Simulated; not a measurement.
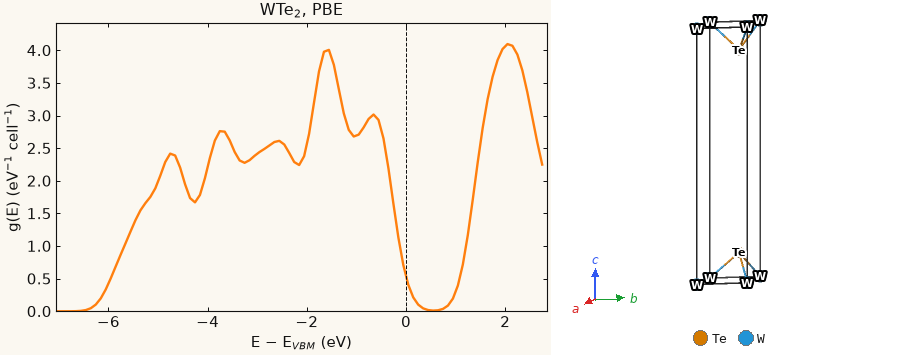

Density of states, beside the structure. Energies are counted from the top of the valence band. The DOS curve is built from the levels of the k mesh with Gaussians 0.55 eV wide, which also blur the band edges; ripples of that width can come from the mesh.

The material is WTe2, space group P-6m2, 3 atoms in the cell, relaxed with r2SCAN+rVV10; a = 3.535 Å, c = 17.321 Å (hexagonal axes).

Method: PBE, built-in PAW set, no spin polarisation, no spin-orbit coupling, 12×12×2 k mesh, 420 eV cutoff, Fermi-Dirac smearing of 0.02 eV.

> Metal or insulator, going by the density of states?

There is a gap; over the k points computed it is 1.09 eV (direct to within 0.02 eV).

> Where is the tallest peak of the filled states in the window?

Within the window shown, the tallest peak of the filled states lies 1.6 eV under the valence-band top, at about 4 states per eV and cell.

Spin-orbit coupling is left out, which matters for W and Te. The cell holds a layer with over 8 Å of vacuum. LDA, GGA and most meta-GGA functionals understate gaps. The usual form of WTe2 is orthorhombic (Td).

Time and hardware: the PBE band structure behind this (3 atoms in its input) took 15 s (wall time) on 2 threads of Arm Neoverse V2. Launch command: `dft run input.yaml --threads 2 --pin off --max-ram 2211MiB --backend cpu --events-out ev --progress --plain --runs-dir out`. The host was shared with other jobs. The program was a development build.
